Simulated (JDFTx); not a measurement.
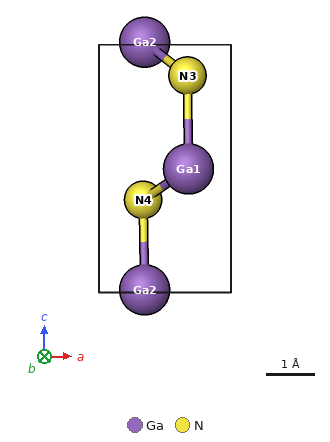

Fig. 1: The structure as given in the input (ball-and-stick view of the cell of the calculation, along the b axis; atoms are numbered from 1 in the order of the input). Near neighbours in the crystal (not all of them lie inside the picture): Ga has 4 N at 1.88 to 1.99 Å; N has 4 Ga at 1.88 to 1.99 Å.

## Single-point calculation, with input and output: GaN

The run: single-point calculation of GaN (P1, 4 atoms in the cell). Method and program: Kohn-Sham DFT of a periodic cell, PBE, PseudoDojo-SR-PBE-0.5-standard, no spin polarisation (JDFTx 1.7.0 (patched build)).

The structure derives from an entry of the Crystallography Open Database. It belongs to a series of runs on one base structure; here: atoms moved at random by about 0.05 A.

Input file
```
lattice \
    6.0093290763    -3.0046645382     0.0000000000 \
    0.0000000000     5.2042316397     0.0000000000 \
    0.0000000000     0.0000000000     9.7623251598
coords-type Lattice
ion Ga     0.6779320000     0.3377420000     0.4989470000 1
ion Ga     0.3459920000     0.6697240000     0.0105920000 1
ion N      0.6702470000     0.3425430000     0.8761860000 1
ion N      0.3341970000     0.6529300000     0.3742130000 1

ion-species pseudo/Ga.upf
ion-species pseudo/N.upf
elec-cutoff 42 336
elec-ex-corr gga-PBE
kpoint-folding 10 10 5
elec-smearing Fermi 0.0018374661
elec-n-bands 25
electronic-SCF nIterations 100 energyDiffThreshold 1e-09
electronic-minimize nIterations 30 energyDiffThreshold 1e-7
converge-empty-states yes
forces-output-coords Cartesian

dump-name run.$VAR
dump End Ecomponents EigStats BandEigs Kpoints Forces Stress
```

Hardware: 1 thread of Arm Neoverse V2, 24 GiB of memory available, shared host.

Command:
```bash
jdftx -c 1 -i GaN.in -o GaN.out
```

The program's output
```
*************** JDFTx 1.7.0 (patched build) ***************

Input parsed successfully to the following command list (including defaults):
[... the input with its defaults ...]

---------- Setting up symmetries ----------

Found 24 point-group symmetries of the bravais lattice
Found 1 space-group symmetries with basis
Applied RMS atom displacement 0 bohrs to make symmetries exact.

---------- Initializing the Grid ----------
R =
[      6.00933     -3.00466            0  ]
[            0      5.20423            0  ]
[            0            0      9.76233  ]
unit cell volume = 305.306
G =
[    1.04557   0.603661         -0  ]
[          0    1.20732          0  ]
[          0         -0   0.643616  ]
Minimum fftbox size, Smin = [  52  52  84  ]
Chosen fftbox size, S = [  54  54  84  ]

---------- Initializing tighter grid for wavefunction operations ----------
R =
[      6.00933     -3.00466            0  ]
[            0      5.20423            0  ]
[            0            0      9.76233  ]
unit cell volume = 305.306
G =
[    1.04557   0.603661         -0  ]
[          0    1.20732          0  ]
[          0         -0   0.643616  ]
Minimum fftbox size, Smin = [  36  36  60  ]
Chosen fftbox size, S = [  36  36  60  ]

---------- Exchange Correlation functional ----------
Initalized PBE GGA exchange.
Initalized PBE GGA correlation.

---------- Setting up pseudopotentials ----------
Width of ionic core gaussian charges (only for fluid interactions / plotting) set to 0

Reading pseudopotential file 'pseudo/Ga.upf':
  'Ga' pseudopotential, 'PBE' functional
  Generated using ONCVPSP code by D. R. Hamann
  13 valence electrons, 3 orbitals, 6 projectors, 1001 radial grid points, with lMax = 2
    3D    l: 2   occupation: 10.0   eigenvalue: -0.703915
    4S    l: 0   occupation:  2.0   eigenvalue: -0.328859
    4P    l: 1   occupation:  1.0   eigenvalue: -0.094784
  Core radius for overlap checks: 1.84 bohrs.

Reading pseudopotential file 'pseudo/N.upf':
  'N' pseudopotential, 'PBE' functional
  Generated using ONCVPSP code by D. R. Hamann
  5 valence electrons, 2 orbitals, 4 projectors, 1001 radial grid points, with lMax = 1
    2S    l: 0   occupation:  2.0   eigenvalue: -0.682907
    2P    l: 1   occupation:  3.0   eigenvalue: -0.260548
  Core radius for overlap checks: 1.31 bohrs.

Initialized 2 species with 4 total atoms.

Folded 1 k-points by 10x10x5 to 500 k-points.

---------- Setting up k-points, bands, fillings ----------
Adding inversion symmetry to k-mesh for non-inversion-symmetric unit cell.
Reduced to 252 k-points under symmetry.
Computing the number of bands and number of electrons
Calculating initial fillings.
nElectrons:  36.000000   nBands: 25   nStates: 252

----- Setting up reduced wavefunction bases (one per k-point) -----
average nbasis = 3968.638 , ideal nbasis = 3969.208

---------- Setting up ewald sum ----------
Optimum gaussian width for ewald sums = 2.132122 bohr.
Real space sum over 1089 unit cells with max indices [  5  5  4  ]
Reciprocal space sum over 2873 terms with max indices [  6  6  8  ]

---------- Allocating electronic variables ----------
Initializing wave functions:  linear combination of atomic orbitals
Ga pseudo-atom occupations:   s ( 2 )  p ( 1 )  d ( 10 )
N pseudo-atom occupations:   s ( 2 )  p ( 3 )
	FillingsUpdate:  mu: +0.605761123  nElectrons: 36.000000
LCAOMinimize: Iter:   0  F: -153.8970941561371717  |grad|_K:  2.659e-03  alpha:  1.000e+00
	FillingsUpdate:  mu: +0.466856470  nElectrons: 36.000000
LCAOMinimize: Iter:   1  F: -154.1601943375478925  |grad|_K:  1.877e-04  alpha:  3.610e-01  linmin: -5.714e-01  cgtest:  9.019e-01
LCAOMinimize: Encountered beta<0, resetting CG.
[... 7 lines of inner loops ...]
LCAOMinimize: Iter:   5  F: -154.1613998796413796  |grad|_K:  3.970e-07  alpha:  5.227e-01  linmin:  7.698e-06  cgtest:  1.859e-03
	FillingsUpdate:  mu: +0.458329917  nElectrons: 36.000000
LCAOMinimize: Iter:   6  F: -154.1613998867643716  |grad|_K:  1.504e-07  alpha:  4.921e-01  linmin: -1.506e-04  cgtest:  3.629e-04
LCAOMinimize: Converged (|Delta F|<1.000000e-06 for 2 iters).

-------- Electronic minimization -----------
Will mix electronic density at each iteration.
	FillingsUpdate:  mu: +0.458329917  nElectrons: 36.000000
	FillingsUpdate:  mu: +0.441947342  nElectrons: 36.000000
SCF: Cycle:  0   F: -154.252992060937942   dF: -9.159e-02   |Residual|: 8.676e-02   |deigs|: 3.496e-02
	FillingsUpdate:  mu: +0.434267920  nElectrons: 36.000000
SCF: Cycle:  1   F: -154.258167640607866   dF: -5.176e-03   |Residual|: 3.274e-02   |deigs|: 5.922e-03
	FillingsUpdate:  mu: +0.434901776  nElectrons: 36.000000
SCF: Cycle:  2   F: -154.258364613495417   dF: -1.970e-04   |Residual|: 1.339e-02   |deigs|: 1.216e-03
	FillingsUpdate:  mu: +0.435805964  nElectrons: 36.000000
SCF: Cycle:  3   F: -154.258393644712783   dF: -2.903e-05   |Residual|: 2.043e-03   |deigs|: 8.588e-04
	FillingsUpdate:  mu: +0.435996659  nElectrons: 36.000000
SCF: Cycle:  4   F: -154.258397183834404   dF: -3.539e-06   |Residual|: 8.739e-04   |deigs|: 4.006e-04
	FillingsUpdate:  mu: +0.436108404  nElectrons: 36.000000
SCF: Cycle:  5   F: -154.258398434065271   dF: -1.250e-06   |Residual|: 2.994e-04   |deigs|: 2.166e-04
	FillingsUpdate:  mu: +0.436140887  nElectrons: 36.000000
SCF: Cycle:  6   F: -154.258398738325809   dF: -3.043e-07   |Residual|: 1.211e-04   |deigs|: 9.603e-05
	FillingsUpdate:  mu: +0.436144659  nElectrons: 36.000000
SCF: Cycle:  7   F: -154.258398852434738   dF: -1.141e-07   |Residual|: 2.965e-05   |deigs|: 1.133e-04
	FillingsUpdate:  mu: +0.436146322  nElectrons: 36.000000
SCF: Cycle:  8   F: -154.258398896687481   dF: -4.425e-08   |Residual|: 1.722e-05   |deigs|: 1.336e-04
	FillingsUpdate:  mu: +0.436145416  nElectrons: 36.000000
SCF: Cycle:  9   F: -154.258398915182653   dF: -1.850e-08   |Residual|: 5.924e-06   |deigs|: 1.946e-04
	FillingsUpdate:  mu: +0.436145208  nElectrons: 36.000000
SCF: Cycle: 10   F: -154.258398922168425   dF: -6.986e-09   |Residual|: 2.012e-06   |deigs|: 1.159e-04
	FillingsUpdate:  mu: +0.436145075  nElectrons: 36.000000
SCF: Cycle: 11   F: -154.258398925272445   dF: -3.104e-09   |Residual|: 2.076e-06   |deigs|: 1.143e-04
	FillingsUpdate:  mu: +0.436145028  nElectrons: 36.000000
SCF: Cycle: 12   F: -154.258398926345336   dF: -1.073e-09   |Residual|: 2.321e-06   |deigs|: 7.064e-05
	FillingsUpdate:  mu: +0.436145088  nElectrons: 36.000000
SCF: Cycle: 13   F: -154.258398926890635   dF: -5.453e-10   |Residual|: 3.330e-06   |deigs|: 1.270e-04
	FillingsUpdate:  mu: +0.436144858  nElectrons: 36.000000
SCF: Cycle: 14   F: -154.258398927048773   dF: -1.581e-10   |Residual|: 2.112e-06   |deigs|: 8.063e-05
SCF: Converged (|Delta E|<1.000000e-09 for 2 iters).

Setting wave functions to eigenvectors of Hamiltonian
Converging empty states (this may take a while): |deigs|: 4.377e-04

# Stress tensor in Cartesian coordinates [Eh/a0^3]:
[ -0.000286491  3.48674e-05  3.20204e-05  ]
[  3.48674e-05 -0.000136122  2.24942e-05  ]
[  3.20204e-05  2.24942e-05 -0.000394864  ]

# Ionic positions in lattice coordinates:
ion Ga   0.677932000000000   0.337742000000000   0.498947000000000 1
ion Ga   0.345992000000000   0.669724000000000   0.010592000000000 1
ion N   0.670247000000000   0.342543000000000   0.876186000000000 1
ion N   0.334197000000000   0.652930000000000   0.374213000000000 1

# Forces in Cartesian coordinates:
force Ga  -0.001702424591158  -0.010315024050975   0.009723319606078 1
force Ga  -0.008838725801933   0.003556355137607  -0.028328230166006 1
force N   0.009641588283081  -0.005065948900774   0.003879396988549 1
force N   0.000892461374800   0.011839484943933   0.014729855485136 1

# Energy components:
   Eewald =     -116.9331210526103320
       EH =       43.6395365636327881
     Eloc =     -113.7774665451190259
      Enl =      -78.8522656229726664
      Exc =      -48.1560564156499069
 Exc_core =       19.4984054289507149
       KE =      140.3225687167224862
-------------------------------------
     Etot =     -154.2583989270459313
       TS =        0.0000000000028402
-------------------------------------
        F =     -154.2583989270487734

IonicMinimize: Iter:   0  F: -154.258398927048773  |grad|_K:  1.151e-02
IonicMinimize: None of the convergence criteria satisfied after 0 iterations.

#--- Lowdin population analysis ---
# oxidation-state Ga +0.853 +0.835
# oxidation-state N -0.808 -0.819

Dumping 'run.eigStats' ...
	eMin: -0.195051 at state 0 ( [ +0.000000 +0.000000 +0.000000 ] spin 0 )
	HOMO: +0.400534 at state 0 ( [ +0.000000 +0.000000 +0.000000 ] spin 0 )
	mu  : +0.436144
	LUMO: +0.470074 at state 0 ( [ +0.000000 +0.000000 +0.000000 ] spin 0 )
	eMax: +0.884571 at state 194 ( [ +0.400000 +0.300000 -0.400000 ] spin 0 )
	HOMO-LUMO gap: +0.069540
	Optical gap  : +0.069540 at state 0 ( [ +0.000000 +0.000000 +0.000000 ] spin 0 )
Done!
```

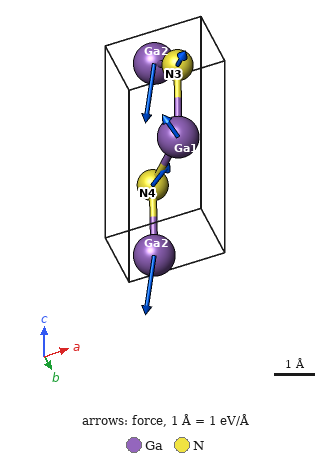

Fig. 2: Forces on the atoms as blue arrows (ball-and-stick view of the cell of the calculation, seen at an oblique angle; atoms are numbered from 1 in the order of the input). The largest act on Ga2 (1.54 eV/Å); N4 (0.97 eV/Å); Ga1 (0.73 eV/Å); N3 (0.59 eV/Å). The geometry is not a stationary point of this energy.

Key numbers

```json
{"quantity": "outcome", "value": "converged"}
{"quantity": "space group (tolerance 0.01 Å)", "value": "P1 (1)"}
{"quantity": "electrons treated", "value": "36"}
{"quantity": "free energy", "value": "−4197.5849 eV"}
{"quantity": "gap on the k-point mesh", "value": "1.89 eV"}
{"quantity": "pressure", "value": "8.02 GPa"}
{"quantity": "largest force (length of the vector)", "value": "1.537 eV/Å"}
{"quantity": "wall time", "value": "16 min"}
{"quantity": "peak memory", "value": "1.2 GiB"}
```
